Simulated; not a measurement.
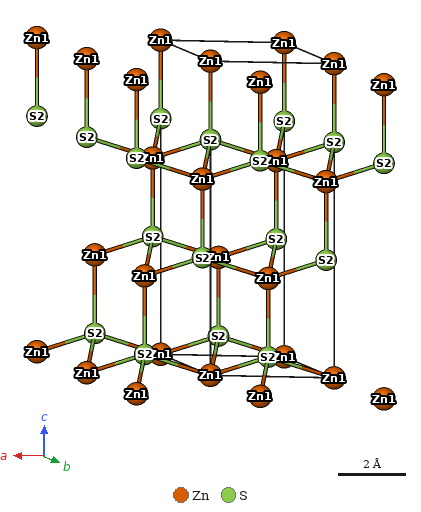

A crystal of ZnS (set up in R3m), before the relaxation. A ball-and-stick model of the conventional cell (3 times the calculation's cell), repeated 2 × 2 × 1 with one cell outlined, seen from a free direction. Lengths and directions refer to the drawn axes.

Case: film's bulk on the substrate's plane, third vector and atoms relaxed.

Method: DFT PBE, scalar-relativistic, plane waves, PAW.

The input:
```yaml
crystal:
  lattice:
    - [3.7666908581, 0.0, 0.0]
    - [-1.8833454291, 3.2620499713, 0.0]
    - [1.8833454291, -1.0873499904, 3.225048129]
  atoms:
    - { symbol: Zn, position: [0.0, 0.0, 0.0] }
    - { symbol: S, position: [0.75, 0.25, 0.75] }
basis:
  ecutwfc: 420
kpoints:
  mp_grid: { grid: [9, 9, 11] }
hamiltonian:
  xc: pbe
scf:
  occupations: { method: gaussian, width: 0.1 }
output:
  forces: true
  stress: true
  eigenvalues: true
relax:
  adjacent_minimum: "off"
  f_tol: 0.01
  max_steps: 50
  cell: { fix: [a, b, gamma], stress_tol: 0.1 }
```

Q: What does the optimiser find from here?

A: The largest moves relative to the cell, 0.019 Å, are those of Zn1 and S2. Zn1 goes along −c. By element the largest moves are Zn 0.019 Å, S 0.019 Å. The drawn cell changes as follows: a = b unchanged at 3.767 Å, c 9.675 → 9.552 Å (−1.3 %); the volume changes by −1.3 %. Near-neighbour distances that change, for instance: Zn1–S2 2.419 → 2.349 Å, Zn1–S2 (another image) 2.319 → 2.329 Å. The space group stays R3m (No. 160). Over 3 accepted moves (4 points after the start) the energy falls by 4.7 meV per atom. Largest force component: 0.25 eV/Å at the start, 0.0044 eV/Å at the end. Pressure: 1.53 GPa at the start and 2.23 GPa at the end. At 1 point the geometry stayed and the basis and grid were re-selected for the new cell (energy shift of 0.1 meV per atom at most each time). The run took roughly 50 core-seconds on a shared host.

Step by step:

```json
{"step": "0", "E − E(0), meV/atom": "0.00", "largest force component, eV/Å": "0.2461", "pressure, GPa": "1.53", "volume, Å³/atom": "19.813", "note": ""}
{"step": "1", "E − E(0), meV/atom": "-2.82", "largest force component, eV/Å": "0.1857", "pressure, GPa": "1.99", "volume, Å³/atom": "19.663", "note": ""}
{"step": "2", "E − E(0), meV/atom": "-4.75", "largest force component, eV/Å": "0.0108", "pressure, GPa": "2.47", "volume, Å³/atom": "19.503", "note": ""}
{"step": "3", "E − E(0), meV/atom": "-4.81", "largest force component, eV/Å": "0.0045", "pressure, GPa": "2.23", "volume, Å³/atom": "19.562", "note": ""}
{"step": "4", "E − E(0), meV/atom": "-4.71", "largest force component, eV/Å": "0.0044", "pressure, GPa": "2.23", "volume, Å³/atom": "19.562", "note": "same geometry, new basis"}
```

After the run, drawn alike:

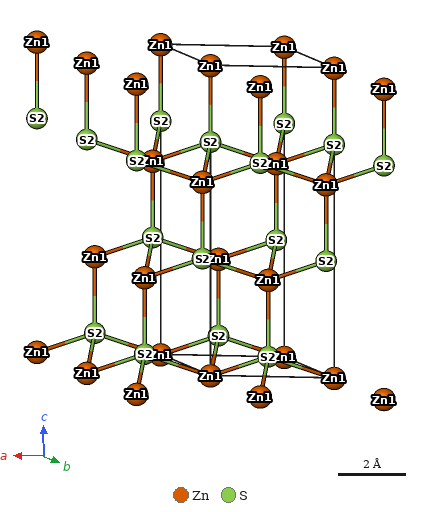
